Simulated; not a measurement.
Single-point calculation of LiMo8S16 (charge +1) (part 1 of 2)

The run: single-point calculation of LiMo8S16 (defect cell, 25 atoms in the cell, total charge +1). Method and program: DFT, PBE, dispersion d3bj, plane waves, PAW, spin-polarised.

The structure derives from a Materials Project entry. Some settings of this run were made unusual or wrong on purpose.

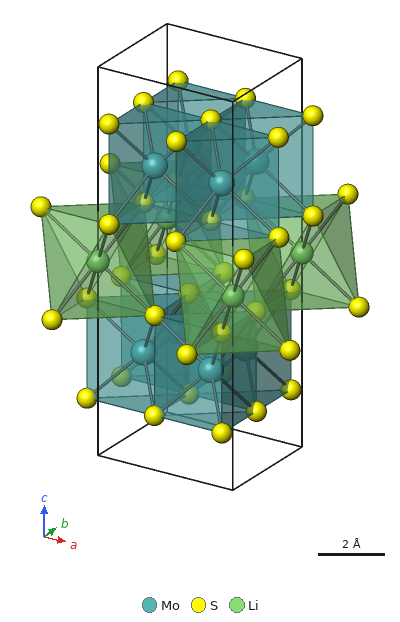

**Figure 1.** The structure (polyhedral view of the cell of the calculation, seen slightly off an axis; polyhedra are completed across the faces of the cell). An atom can appear more than once, as a periodic image.

Input
```yaml
crystal:
  lattice:
    - [3.1493193302, -5.4547810892, 0.0]
    - [-6.2986386604, 0.0, 0.0]
    - [0.0, 0.0, -12.0936434512]
  atoms:
    - { symbol: Mo, position: [0.3345008767, 0.1672504383, 0.7569816435] }
    - { symbol: Mo, position: [0.8327495617, 0.1672504383, 0.7569816435] }
    - { symbol: Mo, position: [0.3333333333, 0.6666666667, 0.7572795597] }
    - { symbol: Mo, position: [0.8327495617, 0.6654991233, 0.7569816435] }
    - { symbol: Mo, position: [0.1672504383, 0.3345008767, 0.2430183565] }
    - { symbol: Mo, position: [0.6666666667, 0.3333333333, 0.2427204403] }
    - { symbol: Mo, position: [0.1672504383, 0.8327495617, 0.2430183565] }
    - { symbol: Mo, position: [0.6654991233, 0.8327495617, 0.2430183565] }
    - { symbol: S, position: [0.1682782692, 0.3365565383, 0.6283944291] }
    - { symbol: S, position: [0.6666666667, 0.3333333333, 0.6268570275] }
    - { symbol: S, position: [0.1682782692, 0.8317217308, 0.6283944291] }
    - { symbol: S, position: [0.6634434617, 0.8317217308, 0.6283944291] }
    - { symbol: S, position: [0.333294101, 0.1666470505, 0.113767092] }
    - { symbol: S, position: [0.8333529495, 0.1666470505, 0.113767092] }
    - { symbol: S, position: [0.3333333333, 0.6666666667, 0.1136637662] }
    - { symbol: S, position: [0.8333529495, 0.666705899, 0.113767092] }
    - { symbol: S, position: [0.1666470505, 0.333294101, 0.886232908] }
    - { symbol: S, position: [0.6666666667, 0.3333333333, 0.8863362338] }
    - { symbol: S, position: [0.1666470505, 0.8333529495, 0.886232908] }
    - { symbol: S, position: [0.666705899, 0.8333529495, 0.886232908] }
    - { symbol: S, position: [0.3365565383, 0.1682782692, 0.3716055709] }
    - { symbol: S, position: [0.8317217308, 0.1682782692, 0.3716055709] }
    - { symbol: S, position: [0.3333333333, 0.6666666667, 0.3731429725] }
    - { symbol: S, position: [0.8317217308, 0.6634434617, 0.3716055709] }
    - { symbol: Li, position: [0.0, 0.0, 0.5] }
  host:
    lattice:
      - [3.1493193302, 0.0, 0.0]
      - [-1.5746596651, 2.7273905446, 0.0]
      - [0.0, 0.0, 12.0936434512]
    atoms:
      - { symbol: Mo, position: [0.6666666667, 0.3333333333, 0.2498149621] }
      - { symbol: Mo, position: [0.3333333333, 0.6666666667, 0.7501850379] }
      - { symbol: S, position: [0.3333333333, 0.6666666667, 0.3793040023] }
      - { symbol: S, position: [0.6666666667, 0.3333333333, 0.8796733592] }
      - { symbol: S, position: [0.3333333333, 0.6666666667, 0.1203266408] }
      - { symbol: S, position: [0.6666666667, 0.3333333333, 0.6206959977] }
total_charge: 1
basis:
  ecutwfc: 420
  xc_grid: 2
kpoints:
  mp_grid: { grid: [3, 3, 2], shift: [0.0, 0.0, 0.5] }
hamiltonian:
  xc: pbe
  dispersion: d3bj
scf:
  occupations: { method: gaussian, width: 0.01 }
  max_iter: 50
output:
  forces: true
  eigenvalues: true
magnetization:
  spin_polarized: true
  initial_magnetization: 7
```

Hardware: 4 threads of Intel Xeon @ 2.50GHz (Skylake/Cascade Lake), 189 GiB of memory available, shared host.

Launch command:
```bash
dft run input.yaml --threads 4 --pin off --max-ram 10240MiB --backend cpu --events-out ev --progress --plain --runs-dir out
```

What the program printed
```
Engine: dft, x86_64-unknown-linux-gnu
Pseudopotentials: kind: paw
Pseudopotential: Mo, paw, valence charge 14, recommended cutoff 420 eV (normal), Mo.paw
Pseudopotential: S, paw, valence charge 6, recommended cutoff 420 eV (normal), S.paw
Pseudopotential: Li, paw, valence charge 3, recommended cutoff 420 eV (normal), Li.paw
Functional definition: PBE
  parameter kappa = 0.804
  parameter beta = 0.06672455060314922
  exchange = pbe_x(kappa = kappa, mu = beta*pi^2/3)
  correlation = pbe_c(beta = beta)
Crystal: 25 atoms, lattice volume = 415.510 Å³
Basis set: ecut = 420 eV, 8153 PW (Γ), exchange–correlation on 90×90×162 points (8 copies of the dense FFT grid, shifted against one another)
Bands: 134, of which v1, the nominal top of the filled ones, is band 105 counted from 1 (104 counted from 0)
Symmetry: 12 space group operations
Space group: P-3m1 (ITA 164), of the structure as read, at distance tolerance 7.5e-5 Å
Magnetic group: BNS 164.85 (UNI 1315), of the structure as read, at distance tolerance 7.5e-5 Å
k-points: 4 of 18
Non-local potential: Mo, projectors of the file, l = 0: 3, l = 1: 2, l = 2: 2, l = 3: 1
Non-local potential: S, projectors of the file, l = 0: 2, l = 1: 2, l = 2: 2
Non-local potential: Li, projectors of the file, l = 0: 3, l = 1: 2, l = 2: 1
PAW form: soft (Blöchl's): semilocal exchange-correlation on the pseudo side does not see the compensation charge
PAW one-centre angular grid: Mo, 590 points (default); XC on 64 Gauss nodes
PAW one-centre angular grid: S, 110 points (default); XC on 64 Gauss nodes
PAW one-centre angular grid: Li, 110 points (default); XC on 64 Gauss nodes
Initial density: superposition of atomic densities (chi_scale 0.1, normalization cell, long waves kept (reshape's long-wave potential 0.34 eV rms))
Starting moments: Σ|m| = 7 μB on 25 of 25 sites
Initial wavefunctions: pseudopotential atomic-orbital guess
Functional: x = pbe(κ = 0.804, μ = 0.2195149727645171), c = pbe(β = 0.06672455060314922)
SCF iter   1: F=—  HF=-54321.074810 eV  |F-HF|=—  |Δ(HF+E_count)|=         —  Δρ=3.50e-2 (↑2.53e-2 ↓3.50e-2)  dr2=2.32e1  dr2_m=2.96e-1  M=7.000 μB ∫|m|=7.001 μB  β_m=0.30  ethr=3.10e-3  ⟨swp⟩=6.2  Hψ=4239  notcnv=0
Mixer restart at iter 1: flushing history
preconditioner: auto → Resta (q_TF=auto, 2.435 Å⁻¹)  ε∞=8.0  [insulator: Δε(μ)=0.059 eV  Ē_g=8.282 eV  σ=0.010 eV  W_gap=0.51  n_scr=110 (ndim 8)  ℏωp=21.9 eV  f_vac=0.000  D(μ)=48.67/eV (n_scr^D=658)  ε∞_Penn≈8.0]
spin=Collinear: Resta preconditioning applied to the charge; magnetization (m = ρ↑ − ρ↓) channel mixes plain (no charge-response kernel on spin).
SCF iter   2: F=—  HF=-54328.692338 eV  |F-HF|=—  |Δ(HF+E_count)|=         —  Δρ=2.62e-2 (↑2.62e-2 ↓2.20e-2)  dr2=9.98e0  dr2_m=4.81e-1  M=0.000 μB ∫|m|=0.171 μB  β_m=0.30  ethr=3.10e-3  ⟨swp⟩=2.9  Hψ=1969  notcnv=0  defer=156
Mixer restart at iter 2: flushing history
SCF iter   3: F=—  HF=-54329.661455 eV  |F-HF|=—  |Δ(HF+E_count)|=   9.69e-1  Δρ=1.84e-2 (↑1.84e-2 ↓1.59e-2)  dr2=4.75e0  dr2_m=2.35e-1  M=0.000 μB ∫|m|=0.135 μB  β_m=0.63  ethr=3.10e-3  ⟨swp⟩=2.1  Hψ=1382  notcnv=0  defer=156
SCF iter   4: F=—  HF=-54330.547234 eV  |F-HF|=—  |Δ(HF+E_count)|=   8.86e-1  Δρ=2.82e-3 (↑2.78e-3 ↓2.82e-3)  dr2=1.37e-1  dr2_m=4.18e-4  M=0.000 μB ∫|m|=0.031 μB  β_m=0.81  ethr=2.26e-3  ⟨swp⟩=2.6  Hψ=1794  notcnv=0  defer=168
SCF iter   5: F=—  HF=-54330.555721 eV  |F-HF|=—  |Δ(HF+E_count)|=   8.49e-3  Δρ=6.25e-4 (↑6.05e-4 ↓6.25e-4)  dr2=1.15e-2  dr2_m=1.76e-5  M=0.000 μB ∫|m|=0.005 μB  β_m=0.91  ethr=6.53e-5  ⟨swp⟩=2.6  Hψ=1672  notcnv=0  defer=168
SCF iter   6: F=—  HF=-54330.560139 eV  |F-HF|=—  |Δ(HF+E_count)|=   4.42e-3  Δρ=2.22e-4 (↑2.22e-4 ↓2.14e-4)  dr2=1.86e-3  dr2_m=1.24e-6  M=0.000 μB ∫|m|=0.001 μB  β_m=0.95  ethr=5.46e-6  ⟨swp⟩=2.0  Hψ=1866  notcnv=0  defer=168
SCF iter   7: F=—  HF=-54330.560895 eV  |F-HF|=—  |Δ(HF+E_count)|=   7.56e-4  Δρ=8.54e-5 (↑8.53e-5 ↓8.54e-5)  dr2=1.74e-4  dr2_m=4.41e-8  M=0.000 μB ∫|m|=0.000 μB  β_m=0.98  ethr=8.84e-7  ⟨swp⟩=2.0  Hψ=1652  notcnv=0  defer=168
SCF iter   8: F=—  HF=-54330.561178 eV  |F-HF|=—  |Δ(HF+E_count)|=   2.83e-4  Δρ=2.75e-5 (↑2.70e-5 ↓2.75e-5)  dr2=5.67e-5  dr2_m=5.15e-9  M=0.000 μB ∫|m|=0.000 μB  β_m=0.99  ethr=8.28e-8  ⟨swp⟩=2.0  Hψ=1648  notcnv=0  defer=168
SCF iter   9: F=—  HF=-54330.561202 eV  |F-HF|=—  |Δ(HF+E_count)|=   2.39e-5  Δρ=1.01e-5 (↑1.01e-5 ↓1.01e-5)  dr2=4.66e-6  dr2_m=7.05e-10  M=0.000 μB ∫|m|=0.000 μB  β_m=0.99  ethr=2.70e-8  ⟨swp⟩=2.0  Hψ=1516  notcnv=0  defer=168
SCF iter  10: F=—  HF=-54330.561205 eV  |F-HF|=—  |Δ(HF+E_count)|=   3.33e-6  Δρ=3.62e-6 (↑3.59e-6 ↓3.62e-6)  dr2=5.38e-7  dr2_m=1.20e-10  M=0.000 μB ∫|m|=0.000 μB  β_m=1.00  ethr=2.22e-9  ⟨swp⟩=2.0  Hψ=1516  notcnv=0  defer=168
SCF iter  11: F=—  HF=-54330.561206 eV  |F-HF|=—  |Δ(HF+E_count)|=   3.32e-7  Δρ=1.01e-6 (↑1.01e-6 ↓1.01e-6)  dr2=1.13e-7  dr2_m=6.45e-13  M=0.000 μB ∫|m|=0.000 μB  β_m=1.00  ethr=2.56e-10  ⟨swp⟩=2.0  Hψ=1646  notcnv=0  defer=168
SCF iter  12: F=-54330.561206 eV  HF=-54330.561206 eV  |F-HF|=1.43e-8  |Δ(HF+E_count)|=   2.04e-8  Δρ=6.36e-7 (↑6.36e-7 ↓6.35e-7)  dr2=2.03e-8  dr2_m=4.23e-13  M=0.000 μB ∫|m|=0.000 μB  ethr=4.76e-11  ⟨swp⟩=9.5  Hψ=4747  notcnv=0
SCF 1 converged in 12 iterations: F = -54330.561206 eV  dr2 = 2.03e-8
  greatest PAW one-centre occupation: 1.000 electrons in one spin orbital (limit 2), on the Li atom at site 24 (counted from 0), in its partial waves of l = 0
```

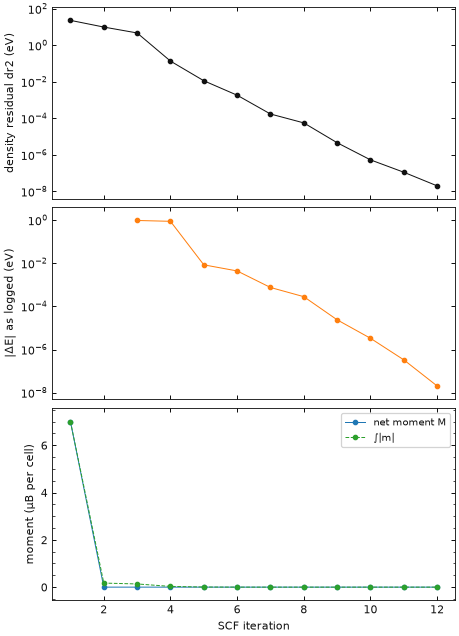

**Figure 2.** Convergence of the self-consistent field: density residual dr2, size of the energy change and magnetic moment against the SCF iteration. The residual falls at every step. The net moment goes from 7.0 to 0.0 μB per cell, and ∫|m| falls to zero.

```
WARN: the starting moments were not kept: the SCF closed with an absolute magnetisation of 1.4e-6 μB, where they sum to 7 μB in size (25 sites). That is at most 0.1 of that sum. Measured as dr2_m measures the in/out step, that magnetisation stands 3.6e-14 eV from none, at or under the dr2_threshold of 1.0e-7 eV: it is no larger than a step whose dr2_m would equal this threshold. The system may hold no moment; this SCF shows only that its start led to no more than that. To try another start: raise the starting moments (crystal.atoms[].spin, magnetization.per_species, magnetization.initial_magnetization, or on a non-collinear deck that types none of these the spinor_matrix: blocks that start its atoms; where the total moment is fixed, keep their sum and leave initial_magnetization as it is; typed ones take the place of any that the run laid by itself, positive ones on a crystal's lanthanoids without a Hubbard term where scf.initial_density.shell_occupations: [] is typed) or, if the notice of its spin-set hold's release reads "site moments contracting" or "site moments show no strong build", lengthen the hold (scf.mixing.spin_hold: { on: { confirm: 4 } }). Each may lead to a state that holds a moment. A second SCF, from the converged charge density, with the starting moments and any scf.initial_density.shell_occupations laid on it anew, would have followed, and was not run: the deck does not ask for one (magnetization.retry_lost_moments is false, the default). To let it run, set magnetization.retry_lost_moments: true and run the deck again, where that key's refused combinations let it; where memory then withholds it, that run's warning says so.
SCF converged after 12 iterations
Magnetization: 0.0000 μB (105.0000 up, 105.0000 down)
Absolute magnetization: 0.0000 μB (∫|ρ↑−ρ↓|, with the PAW one-centre terms)
Spin contamination: 0.0000 ħ² per cell (⟨S²⟩ above its minimum at these occupations)
Per-site moments (μB) at R_I (Å): [(5.2290840185753e-8, 0.9874357055489074), (5.2290840127795385e-8, 0.9874357055489071), (6.332438402237634e-8, 0.9824049343623181), (5.229084033381006e-8, 0.9874357055489071), (5.229084028849751e-8, 0.9874357055489069), (6.332438397476581e-8, 0.9824049343623181), (5.2290840210717455e-8, 0.9874357055489066), (5.2290840206875565e-8, 0.9874357055489068), (-5.172020985969787e-8, 0.9824049343623186), (-3.1748868498649546e-8, 0.9899503612895165), (-5.172020981201601e-8, 0.9824049343623181), (-5.172020978391422e-8, 0.9824049343623186), (-2.432858394041179e-8, 0.9881883787029904), (-2.4328583978060486e-8, 0.9881883787029899), (-3.008961006997897e-8, 0.9874357055489066), (-2.432858389056736e-8, 0.9881883787029899), (-2.4328583974818073e-8, 0.9881883787029899), (-3.008961019308081e-8, 0.9874357055489071), (-2.4328583921645302e-8, 0.9881883787029894), (-2.432858391204005e-8, 0.9881883787029899), (-5.1720209775751346e-8, 0.9824049343623183), (-5.1720209852601745e-8, 0.9824049343623181), (-3.174886840424111e-8, 0.9899503612895166), (-5.1720209801511074e-8, 0.9824049343623181), (-5.0977089807287815e-9, 0.991834725442811)]
Free energy (F): -54330.561206 eV
Harris-Foulkes:  -54330.561206 eV  (|F-HF|=1.43e-8)
Internal energy: -54330.561206 eV  (E = F + TS)
E sigma→0 (E₀):  -54330.561206 eV
Fermi energy:    12.096650 eV
```

Timing: the run behind this (25 atoms in its input) needed 24 s of wall time on 4 threads of Intel Xeon at 2.5 GHz (Skylake/Cascade Lake). The machine was shared, and the program was a development build.
